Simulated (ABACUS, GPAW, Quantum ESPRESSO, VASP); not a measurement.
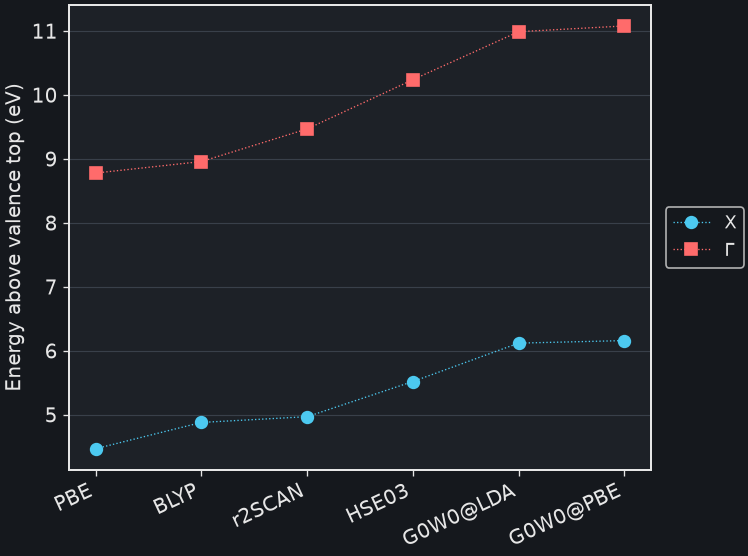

Lowest conduction level at each named k point, counted from the valence-band top at Γ, by several methods on one cell of zincblende BN, space group F-43m (No. 216), 2 atoms in the primitive cell; cubic a = 3.626 Å. All runs are without spin-orbit coupling and carry no moments.

**How do the methods rank at X?**

From low to high: PBE 4.47, BLYP 4.88, r2SCAN 4.97, HSE03 5.52, G0W0@LDA 6.12, G0W0@PBE 6.16 eV. Too close to rank are BLYP against r2SCAN (different programs, potentials and cutoffs) and G0W0@LDA against G0W0@PBE (different potentials, meshes and GW settings).

**Do the methods agree on which of these conduction levels is lowest?**

Yes: all put it at X.

```csv
method,program,X (eV),Γ (eV)
PBE,ABACUS,4.47,8.78
BLYP,ABACUS,4.88,8.96
r2SCAN,Quantum ESPRESSO,4.97,9.47
HSE03,VASP,5.52,10.24
G0W0@LDA,GPAW,6.12,10.99
G0W0@PBE,GPAW,6.16,11.08
```

Settings. PBE: GBRV ultrasoft 1.5 PBE, 10×10×10 k mesh, 544 eV cutoff, Fermi-Dirac smearing of 0.05 eV (ABACUS 3.10.1). BLYP: PseudoDojo NC SR 0.4.1 PBE standard, 10×10×10 k mesh, 1143 eV cutoff, Fermi-Dirac smearing of 0.05 eV (ABACUS 3.10.1). r2SCAN: SG15 PBE 1.2, 10×10×10 k mesh, 1197 eV cutoff, Fermi-Dirac smearing of 0.05 eV (Quantum ESPRESSO). HSE03: VASP PAW PBE potentials, release 64 (N, B), 8×8×8 k mesh, 520 eV cutoff, Gaussian smearing of 0.02 eV (VASP 6.6.1). G0W0@LDA: LDA, the program's PAW data sets (release 1.2.1) made for this functional, 8×8×8 k mesh, 600 eV cutoff, Fermi-Dirac smearing of 0.001 eV (GPAW 26.7.0), G0W0 with response cutoff 150 eV, frequency model plasmon pole and response bands 49, extrapolated in the response cutoff. G0W0@PBE: PBE, GPAW PAW data sets (gpaw-data 1.2.1), 10×10×10 k mesh, 600 eV cutoff, Fermi-Dirac smearing of 0.001 eV (GPAW 26.7.0), G0W0 with response cutoff 200 eV, frequency model plasmon pole and response bands 76, extrapolated in the response cutoff.

These are six of the 50 methods that were run on this cell. The runs come from different programs and meshes, which adds differences of its own. The usual form of BN is layered hexagonal. LDA, GGA and most meta-GGA functionals understate gaps. BLYP and r2SCAN: the potentials were made for another functional. G0W0@LDA and G0W0@PBE: the quasiparticle gap is taken among the few k points that were corrected. G0W0@LDA and G0W0@PBE: the long-wavelength limit can be off by a per cent or two. HSE03: the PAW data sets were made with another functional. G0W0@LDA: the k mesh is coarse. The GW runs differ in bands or cutoffs.

Wall time with 2 atoms in the input: r2SCAN single point in Quantum ESPRESSO, 72 s on 2 MPI ranks. The hosts were shared with other jobs. The version of Quantum ESPRESSO was 7.5.
